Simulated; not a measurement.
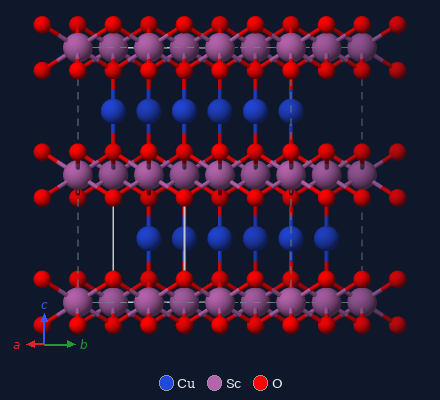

ScCuO2 (P6_3/mmc, No. 194): the end point of a relaxation (final pressure about 5 GPa) with the program, DFT, PAW plane waves, r2scan+U.

```cif
data_structure
_symmetry_space_group_name_H-M 'P6_3/mmc'
_symmetry_Int_Tables_number 194
_cell_length_a 3.1669
_cell_length_b 3.1669
_cell_length_c 11.3501
_cell_angle_alpha 90.000
_cell_angle_beta 90.000
_cell_angle_gamma 120.000
_cell_volume 98.58
loop_
_atom_site_label
_atom_site_type_symbol
_atom_site_symmetry_multiplicity
_atom_site_Wyckoff_symbol
_atom_site_fract_x
_atom_site_fract_y
_atom_site_fract_z
_atom_site_occupancy
Cu1 Cu 2 c 0.33333 0.66667 0.25000 1
Sc1 Sc 2 a 0.00000 0.00000 0.00000 1
O1 O 4 f 0.33333 0.66667 0.08985 1
```

What will an iDPC-like image along [210] show? Simulated as the projected potential of neutral atoms (B = 0.3 Å²) blurred by a 0.50 Å probe, the thin-sample limit of integrated differential phase contrast. The display is stretched by a gamma of 0.65; percentages refer to the linear signal.

Answer. The columns repeat on a rectangular net of 1.58 × 5.68 Å (plane group p2mm). The brightest columns (by a small margin) hold 1 Sc per repeat; in falling brightness follow 1 Cu (about 95 %), 1 O (about 45 %). Brightness is counted from the darkest point of the image. The closest visible columns (Sc and O) are 1.02 Å apart in projection. Along the beam the structure repeats every 5.49 Å (by the cell; the image doesn't show it).

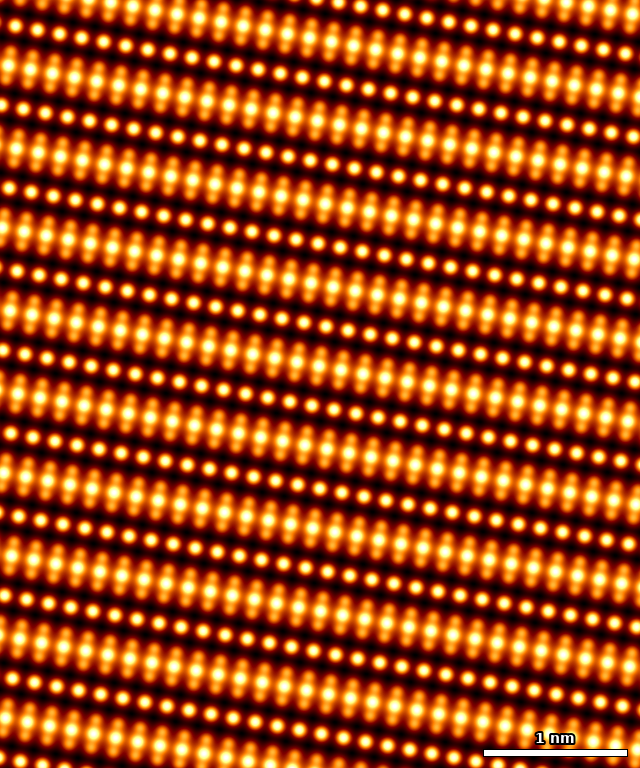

The simulated image.

Cost: the run behind this (8 atoms in its input) took 3.8 min (wall time) on 2 threads (processor not recorded). The command was `dft run input.yaml --threads 2 --pin off --max-ram 2560MiB --backend cpu --events-out ev --progress --plain --runs-dir out`. The program was a development build.
